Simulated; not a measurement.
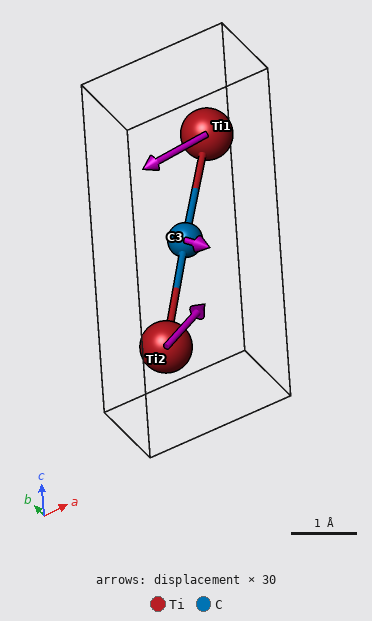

This is a relaxation of a crystal of Ti₂C (set up in P1). The starting structure is drawn; purple arrows show the displacements, magnified 30 times.

A ball-and-stick model of the cell of the calculation, reduced to other axes, seen slightly off an axis. Lengths and directions refer to the drawn axes.

Case: all atoms moved at random, sigma 0.02 Å for each component; relaxed back.

Level of theory: DFT PBEsol, scalar-relativistic, plane waves, PAW.

Input file:
```yaml
crystal:
  lattice:
    - [1.5264035953, 0.8812695266, 4.7727429402]
    - [-1.5264035953, 0.8812695266, 4.7727429402]
    - [0.0, -1.7625390533, 4.7727429402]
  atoms:
    - { symbol: Ti, position: [0.2316640439, 0.2502842039, 0.2570048526] }
    - { symbol: Ti, position: [0.7642183605, 0.7553787847, 0.7406655057] }
    - { symbol: C, position: [0.5041175956, 0.4943370114, 0.5023296416] }
basis:
  ecutwfc: 420
kpoints:
  mp_grid: { grid: [12, 12, 12] }
hamiltonian:
  xc: pbesol
scf:
  occupations: { method: gaussian, width: 0.15 }
output:
  forces: true
  stress: true
  eigenvalues: true
relax:
  adjacent_minimum: "off"
  f_tol: 0.01
  max_steps: 80
  cell: { stress_tol: 0.1 }
```

Command:
```bash
dft run input.yaml --threads 1 --pin off --max-ram 2560MiB --backend cpu --events-out ev --progress --plain --runs-dir out
```

Which element moves most?

Titanium: up to 0.041 Å, against 0.016 Å for carbon.

What did the optimiser do to the structure, and how much energy did it gain?

Ti1 moves most: 0.041 Å roughly along [−3 1 0]. Largest moves by element: Ti 0.041 Å, C 0.016 Å. The cell doesn't change. Among the contacts that change: Ti1–Ti2 2.927 → 2.871 Å, Ti1–Ti2 (another image) 3.011 → 3.065 Å, Ti2–C3 2.136 → 2.095 Å, Ti1–C3 2.056 → 2.095 Å. The space group (tolerance 0.01 Å) goes from P1 (No. 1) to R-3m (No. 166). Over 3 accepted moves (4 points after the start) the energy falls by 8.3 meV per atom. The largest force component goes from 0.48 to 0.00081 eV/Å. The pressure goes from −0.57 to 0.01 GPa. At 1 point the geometry stayed and the basis and grid were re-selected for the new cell (energy shift of less than 0.05 meV per atom at most each time).

Timing: the PBEsol cell relaxation behind this (3 atoms in its input) needed 6.5 min of wall time on one thread of Arm Neoverse V1, with a peak memory of 0.9 GiB. The host was shared, so the time is rough. The program was a development build.
